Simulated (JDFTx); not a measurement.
**Geometry relaxation of K (part 1 of 2)**

The run: geometry relaxation of K (1 atom in the cell). Method and program: Kohn-Sham DFT of a periodic cell, LDA, SG15-PBE-1.2, no spin polarisation (JDFTx 1.7.0 (patched build)).

The structure derives from a Materials Project entry.

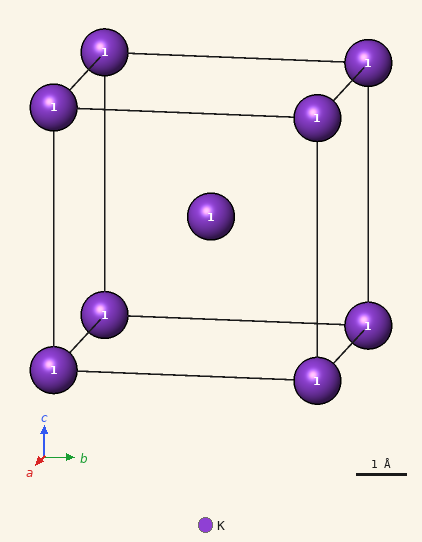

The structure as given in the input (ball-and-stick view of the cell 2 times as large as that of the calculation, set on its symmetry axes, seen slightly off an axis; atoms are numbered from 1 in the order of the input).

### The input
```
lattice \
   -5.0976468017     5.0976468017     5.0976468017 \
    5.0976468017    -5.0976468017     5.0976468017 \
    5.0976468017     5.0976468017    -5.0976468017
coords-type Cartesian
ion K      0.0000000000     0.0000000000     0.0000000000 1

ion-species pseudo/K.upf
elec-cutoff 40
elec-ex-corr lda-PW
kpoint-folding 4 4 4
elec-smearing Fermi 0.0018374661
elec-n-bands 10
electronic-SCF nIterations 100 energyDiffThreshold 1e-09
electronic-minimize nIterations 30 energyDiffThreshold 1e-7
forces-output-coords Cartesian
lattice-minimize nIterations 40 energyDiffThreshold 1e-6

dump-name run.$VAR
dump End Ecomponents EigStats BandEigs Kpoints Forces Stress ElecDensity KEdensity
```

Launch command:
```bash
jdftx -c 1 -i K.in -o K.out
```

### Output
```
*************** JDFTx 1.7.0 (patched build) ***************

Input parsed successfully to the following command list (including defaults):
[... the input with its defaults ...]

---------- Setting up symmetries ----------

Found 48 point-group symmetries of the bravais lattice
Found 48 space-group symmetries with basis
Applied RMS atom displacement 0 bohrs to make symmetries exact.

---------- Initializing the Grid ----------
R =
[     -5.09765      5.09765      5.09765  ]
[      5.09765     -5.09765      5.09765  ]
[      5.09765      5.09765     -5.09765  ]
unit cell volume = 529.87
G =
[ -1.13072e-17   0.616283   0.616283  ]
[   0.616283 -1.13072e-17   0.616283  ]
[   0.616283   0.616283 -1.13072e-17  ]
Minimum fftbox size, Smin = [  52  52  52  ]
Chosen fftbox size, S = [  54  54  54  ]

---------- Exchange Correlation functional ----------
Initalized Slater LDA exchange.
Initalized Perdew-Wang LDA correlation.

---------- Setting up pseudopotentials ----------
Width of ionic core gaussian charges (only for fluid interactions / plotting) set to 0

Reading pseudopotential file 'pseudo/K.upf':
  'K' pseudopotential, 'PBE' functional
  WARNING: this pseudopotential is for another kind of functional than that of the calculation, 'lda-PW'.
  Generated using ONCVPSP code by D. R. Hamann
  9 valence electrons, 0 orbitals, 6 projectors, 602 radial grid points, with lMax = 2
  Core radius for overlap checks: 2.06 bohrs.

Initialized 1 species with 1 total atoms.

Folded 1 k-points by 4x4x4 to 64 k-points.

---------- Setting up k-points, bands, fillings ----------
Reduced to 8 k-points under symmetry.
Computing the number of bands and number of electrons
Calculating initial fillings.
nElectrons:   9.000000   nBands: 10   nStates: 8

----- Setting up reduced wavefunction bases (one per k-point) -----
average nbasis = 6406.922 , ideal nbasis = 6402.553

---------- Setting up ewald sum ----------
Optimum gaussian width for ewald sums = 3.182861 bohr.
Real space sum over 2197 unit cells with max indices [  6  6  6  ]
Reciprocal space sum over 2197 terms with max indices [  6  6  6  ]

---------- Allocating electronic variables ----------
Initializing wave functions:  (No orbitals for LCAO)  bandwidth-limited random numbers

--------- Lattice Minimization ---------

Setting the auxilliary hamiltonian equal to the subspace hamiltonian.

-------- Electronic minimization -----------
Will mix electronic density at each iteration.
	FillingsUpdate:  mu: +0.338601422  nElectrons: 9.000000
	FillingsUpdate:  mu: -0.706803977  nElectrons: 9.000000
SCF: Cycle:  0   F: -26.653779289266037   dF: -1.416e+01   |Residual|: 1.361e+00   |deigs|: 1.609e+00
	FillingsUpdate:  mu: -0.904748945  nElectrons: 9.000000
SCF: Cycle:  1   F: -26.792348098799788   dF: -1.386e-01   |Residual|: 1.437e+00   |deigs|: 2.770e-01
	FillingsUpdate:  mu: -0.849818014  nElectrons: 9.000000
SCF: Cycle:  2   F: -26.420797827525465   dF: +3.716e-01   |Residual|: 1.407e+00   |deigs|: 1.432e-01
	FillingsUpdate:  mu: -0.294329928  nElectrons: 9.000000
SCF: Cycle:  3   F: -27.289671416071741   dF: -8.689e-01   |Residual|: 8.937e-01   |deigs|: 5.892e-01
	FillingsUpdate:  mu: +0.344608063  nElectrons: 9.000000
SCF: Cycle:  4   F: -16.352934142548325   dF: +1.094e+01   |Residual|: 3.128e+00   |deigs|: 1.151e+00
	FillingsUpdate:  mu: +0.062888653  nElectrons: 9.000000
SCF: Cycle:  5   F: -27.428603802439699   dF: -1.108e+01   |Residual|: 1.232e+00   |deigs|: 4.114e-01
	FillingsUpdate:  mu: +0.040032648  nElectrons: 9.000000
SCF: Cycle:  6   F: -28.189071110957688   dF: -7.605e-01   |Residual|: 1.120e+00   |deigs|: 1.545e-01
	FillingsUpdate:  mu: +0.151301881  nElectrons: 9.000000
SCF: Cycle:  7   F: -13.118978096858571   dF: +1.507e+01   |Residual|: 6.199e+00   |deigs|: 4.243e-01
	FillingsUpdate:  mu: +0.133516078  nElectrons: 9.000000
SCF: Cycle:  8   F: -18.998717124091804   dF: -5.880e+00   |Residual|: 3.920e+00   |deigs|: 6.906e-02
	FillingsUpdate:  mu: +0.103966609  nElectrons: 9.000000
SCF: Cycle:  9   F: -25.901964780517304   dF: -6.903e+00   |Residual|: 1.777e+00   |deigs|: 9.706e-02
	FillingsUpdate:  mu: +0.216869316  nElectrons: 9.000000
SCF: Cycle: 10   F: -12.177267703502633   dF: +1.372e+01   |Residual|: 5.840e+00   |deigs|: 1.929e-01
	FillingsUpdate:  mu: +0.060698881  nElectrons: 9.000000
SCF: Cycle: 11   F: -27.841470142179293   dF: -1.566e+01   |Residual|: 6.992e-01   |deigs|: 7.471e-01
	FillingsUpdate:  mu: +0.093409318  nElectrons: 9.000000
SCF: Cycle: 12   F: -27.981314308370798   dF: -1.398e-01   |Residual|: 8.875e-01   |deigs|: 5.279e-02
	FillingsUpdate:  mu: +0.069070712  nElectrons: 9.000000
SCF: Cycle: 13   F: -28.103678282049987   dF: -1.224e-01   |Residual|: 6.619e-01   |deigs|: 5.174e-02
	FillingsUpdate:  mu: +0.057353504  nElectrons: 9.000000
SCF: Cycle: 14   F: -27.995978139849434   dF: +1.077e-01   |Residual|: 7.874e-01   |deigs|: 4.886e-02
	FillingsUpdate:  mu: +0.001088743  nElectrons: 9.000000
SCF: Cycle: 15   F: -27.552192213450624   dF: +4.438e-01   |Residual|: 9.736e-01   |deigs|: 9.000e-02
	FillingsUpdate:  mu: -0.165215022  nElectrons: 9.000000
SCF: Cycle: 16   F: -27.066973008448322   dF: +4.852e-01   |Residual|: 1.159e+00   |deigs|: 1.762e-01
	FillingsUpdate:  mu: +0.013593595  nElectrons: 9.000000
SCF: Cycle: 17   F: -27.972514721438792   dF: -9.055e-01   |Residual|: 6.649e-01   |deigs|: 2.161e-01
	FillingsUpdate:  mu: +0.012836737  nElectrons: 9.000000
SCF: Cycle: 18   F: -27.999901946035617   dF: -2.739e-02   |Residual|: 6.541e-01   |deigs|: 2.384e-03
	FillingsUpdate:  mu: +0.005932635  nElectrons: 9.000000
SCF: Cycle: 19   F: -27.970683467080033   dF: +2.922e-02   |Residual|: 6.559e-01   |deigs|: 1.224e-02
	FillingsUpdate:  mu: -0.039041343  nElectrons: 9.000000
SCF: Cycle: 20   F: -27.587991973875031   dF: +3.827e-01   |Residual|: 8.093e-01   |deigs|: 6.502e-02
	FillingsUpdate:  mu: +0.044008794  nElectrons: 9.000000
SCF: Cycle: 21   F: -28.261975288800105   dF: -6.740e-01   |Residual|: 3.467e-01   |deigs|: 2.511e-01
	FillingsUpdate:  mu: +0.056522912  nElectrons: 9.000000
SCF: Cycle: 22   F: -28.320427846671713   dF: -5.845e-02   |Residual|: 6.381e-02   |deigs|: 1.311e-01
	FillingsUpdate:  mu: +0.054384968  nElectrons: 9.000000
SCF: Cycle: 23   F: -28.324776127631189   dF: -4.348e-03   |Residual|: 4.872e-02   |deigs|: 3.941e-02
	FillingsUpdate:  mu: +0.050302504  nElectrons: 9.000000
SCF: Cycle: 24   F: -28.324951468583478   dF: -1.753e-04   |Residual|: 2.836e-02   |deigs|: 4.876e-03
	FillingsUpdate:  mu: +0.054088919  nElectrons: 9.000000
SCF: Cycle: 25   F: -28.323822150191120   dF: +1.129e-03   |Residual|: 3.404e-02   |deigs|: 2.337e-02
	FillingsUpdate:  mu: +0.054129240  nElectrons: 9.000000
SCF: Cycle: 26   F: -28.324745924785784   dF: -9.238e-04   |Residual|: 3.033e-02   |deigs|: 7.868e-03
	FillingsUpdate:  mu: +0.053291345  nElectrons: 9.000000
SCF: Cycle: 27   F: -28.324723683791660   dF: +2.224e-05   |Residual|: 2.601e-02   |deigs|: 9.583e-04
	FillingsUpdate:  mu: +0.051074912  nElectrons: 9.000000
SCF: Cycle: 28   F: -28.324791978704884   dF: -6.829e-05   |Residual|: 1.514e-02   |deigs|: 5.112e-03
	FillingsUpdate:  mu: +0.050944638  nElectrons: 9.000000
SCF: Cycle: 29   F: -28.324927137625476   dF: -1.352e-04   |Residual|: 1.239e-02   |deigs|: 2.189e-03
	FillingsUpdate:  mu: +0.051772896  nElectrons: 9.000000
SCF: Cycle: 30   F: -28.324806484183277   dF: +1.207e-04   |Residual|: 1.682e-02   |deigs|: 3.196e-03
	FillingsUpdate:  mu: +0.048654723  nElectrons: 9.000000
SCF: Cycle: 31   F: -28.325078741683704   dF: -2.723e-04   |Residual|: 8.344e-04   |deigs|: 1.268e-02
	FillingsUpdate:  mu: +0.048653178  nElectrons: 9.000000
SCF: Cycle: 32   F: -28.325078713013276   dF: +2.867e-08   |Residual|: 1.144e-03   |deigs|: 1.402e-04
	FillingsUpdate:  mu: +0.048650171  nElectrons: 9.000000
SCF: Cycle: 33   F: -28.325078854356182   dF: -1.413e-07   |Residual|: 9.421e-04   |deigs|: 2.707e-04
	FillingsUpdate:  mu: +0.048661725  nElectrons: 9.000000
SCF: Cycle: 34   F: -28.325079312580424   dF: -4.582e-07   |Residual|: 3.888e-04   |deigs|: 1.934e-04
	FillingsUpdate:  mu: +0.048664074  nElectrons: 9.000000
SCF: Cycle: 35   F: -28.325079365691764   dF: -5.311e-08   |Residual|: 2.989e-04   |deigs|: 1.061e-04
	FillingsUpdate:  mu: +0.048665685  nElectrons: 9.000000
SCF: Cycle: 36   F: -28.325079398903782   dF: -3.321e-08   |Residual|: 2.260e-04   |deigs|: 1.049e-04
	FillingsUpdate:  mu: +0.048667986  nElectrons: 9.000000
SCF: Cycle: 37   F: -28.325079430229351   dF: -3.133e-08   |Residual|: 8.126e-05   |deigs|: 1.021e-04
	FillingsUpdate:  mu: +0.048668734  nElectrons: 9.000000
SCF: Cycle: 38   F: -28.325079432648931   dF: -2.420e-09   |Residual|: 6.618e-05   |deigs|: 9.166e-05
	FillingsUpdate:  mu: +0.048670073  nElectrons: 9.000000
SCF: Cycle: 39   F: -28.325079436722671   dF: -4.074e-09   |Residual|: 1.086e-05   |deigs|: 2.445e-04
	FillingsUpdate:  mu: +0.048670241  nElectrons: 9.000000
SCF: Cycle: 40   F: -28.325079436797324   dF: -7.465e-11   |Residual|: 3.401e-06   |deigs|: 1.293e-04
	FillingsUpdate:  mu: +0.048670738  nElectrons: 9.000000
SCF: Cycle: 41   F: -28.325079436812356   dF: -1.503e-11   |Residual|: 4.373e-06   |deigs|: 1.626e-04
SCF: Converged (|Delta E|<1.000000e-09 for 2 iters).

Setting wave functions to eigenvectors of Hamiltonian
# Lattice vectors:
R =
[     -5.09765      5.09765      5.09765  ]
[      5.09765     -5.09765      5.09765  ]
[      5.09765      5.09765     -5.09765  ]
unit cell volume = 529.87

# Strain tensor in Cartesian coordinates:
[            0            0            0  ]
[            0            0            0  ]
[            0            0            0  ]

# Stress tensor in Cartesian coordinates [Eh/a0^3]:
[  1.79562e-05            0            0  ]
[            0  1.79562e-05            0  ]
[            0            0  1.79562e-05  ]

# Ionic positions in cartesian coordinates:
ion K   0.000000000000000   0.000000000000000   0.000000000000000 1

# Forces in Cartesian coordinates:
force K  -0.000000000000000  -0.000000000000000   0.000000000000000 1

# Energy components:
   Eewald =      -14.4565679458164880
       EH =        9.8127810940848601
     Eloc =      -26.5702672726583984
      Enl =       -2.7488333561080087
      Exc =       -4.1746363208627431
       KE =        9.8133954822142204
-------------------------------------
     Etot =      -28.3241283191465598
       TS =        0.0009511176657946
-------------------------------------
        F =      -28.3250794368123557

LatticeMinimize: Iter:   0  F: -28.325079436812356  |grad|_K:  2.037e-03

-------- Electronic minimization -----------
Will mix electronic density at each iteration.
	FillingsUpdate:  mu: +0.048670738  nElectrons: 9.000000
	FillingsUpdate:  mu: +0.048744208  nElectrons: 9.000000
SCF: Cycle:  0   F: -28.325083207307078   dF: -3.500e-07   |Residual|: 7.338e-04   |deigs|: 6.538e-05
	FillingsUpdate:  mu: +0.048738957  nElectrons: 9.000000
SCF: Cycle:  1   F: -28.325083524022535   dF: -3.167e-07   |Residual|: 2.779e-04   |deigs|: 1.458e-04
	FillingsUpdate:  mu: +0.048733512  nElectrons: 9.000000
SCF: Cycle:  2   F: -28.325083590541841   dF: -6.652e-08   |Residual|: 4.746e-05   |deigs|: 9.463e-05
	FillingsUpdate:  mu: +0.048732351  nElectrons: 9.000000
SCF: Cycle:  3   F: -28.325083591839537   dF: -1.298e-09   |Residual|: 1.264e-05   |deigs|: 3.362e-05
	FillingsUpdate:  mu: +0.048730609  nElectrons: 9.000000
SCF: Cycle:  4   F: -28.325083592198212   dF: -3.587e-10   |Residual|: 5.097e-06   |deigs|: 3.165e-05
	FillingsUpdate:  mu: +0.048729842  nElectrons: 9.000000
SCF: Cycle:  5   F: -28.325083592244660   dF: -4.645e-11   |Residual|: 9.372e-06   |deigs|: 2.935e-05
SCF: Converged (|Delta E|<1.000000e-09 for 2 iters).

Setting wave functions to eigenvectors of Hamiltonian
LatticeMinimize: 	Wolfe criterion not satisfied: alpha: 1  (E-E0)/|gdotd0|: -1.00193  gdotd/gdotd0: 1.00394 (taking cubic step)

-------- Electronic minimization -----------
Will mix electronic density at each iteration.
	FillingsUpdate:  mu: +0.048729842  nElectrons: 9.000000
	FillingsUpdate:  mu: +0.048877696  nElectrons: 9.000000
SCF: Cycle:  0   F: -28.325090315087397   dF: -1.421e-06   |Residual|: 1.480e-03   |deigs|: 2.801e-05
	FillingsUpdate:  mu: +0.048867068  nElectrons: 9.000000
SCF: Cycle:  1   F: -28.325091598476973   dF: -1.283e-06   |Residual|: 5.608e-04   |deigs|: 2.761e-04
	FillingsUpdate:  mu: +0.048856032  nElectrons: 9.000000
SCF: Cycle:  2   F: -28.325091870650748   dF: -2.722e-07   |Residual|: 9.789e-05   |deigs|: 1.730e-04
	FillingsUpdate:  mu: +0.048853696  nElectrons: 9.000000
SCF: Cycle:  3   F: -28.325091875868342   dF: -5.218e-09   |Residual|: 2.606e-05   |deigs|: 2.491e-05
	FillingsUpdate:  mu: +0.048850189  nElectrons: 9.000000
SCF: Cycle:  4   F: -28.325091877429752   dF: -1.561e-09   |Residual|: 1.032e-05   |deigs|: 2.427e-05
	FillingsUpdate:  mu: +0.048848389  nElectrons: 9.000000
SCF: Cycle:  5   F: -28.325091877560386   dF: -1.306e-10   |Residual|: 2.071e-05   |deigs|: 2.063e-05
	FillingsUpdate:  mu: +0.048848667  nElectrons: 9.000000
SCF: Cycle:  6   F: -28.325091877913234   dF: -3.528e-10   |Residual|: 1.128e-06   |deigs|: 2.841e-05
SCF: Converged (|Delta E|<1.000000e-09 for 2 iters).

Setting wave functions to eigenvectors of Hamiltonian
LatticeMinimize: 	Wolfe criterion not satisfied: alpha: 3  (E-E0)/|gdotd0|: -2.99973  gdotd/gdotd0: 0.996504 (taking cubic step)

-------- Electronic minimization -----------
Will mix electronic density at each iteration.
	FillingsUpdate:  mu: +0.048848667  nElectrons: 9.000000
	FillingsUpdate:  mu: +0.049144533  nElectrons: 9.000000
SCF: Cycle:  0   F: -28.325103314084032   dF: -6.836e-06   |Residual|: 2.952e-03   |deigs|: 3.260e-05
	FillingsUpdate:  mu: +0.049122367  nElectrons: 9.000000
SCF: Cycle:  1   F: -28.325107408303705   dF: -4.094e-06   |Residual|: 1.104e-03   |deigs|: 5.312e-04
	FillingsUpdate:  mu: +0.049101452  nElectrons: 9.000000
[... 5 further cycles ...]
SCF: Cycle:  7   F: -28.325108347430742   dF: -1.365e-10   |Residual|: 1.306e-05   |deigs|: 5.975e-06
	FillingsUpdate:  mu: +0.049086596  nElectrons: 9.000000
SCF: Cycle:  8   F: -28.325108347455419   dF: -2.468e-11   |Residual|: 1.274e-05   |deigs|: 1.032e-05
SCF: Converged (|Delta E|<1.000000e-09 for 2 iters).

Setting wave functions to eigenvectors of Hamiltonian
LatticeMinimize: 	Wolfe criterion not satisfied: alpha: 7  (E-E0)/|gdotd0|: -6.97077  gdotd/gdotd0: 0.987718 (taking cubic step)
```
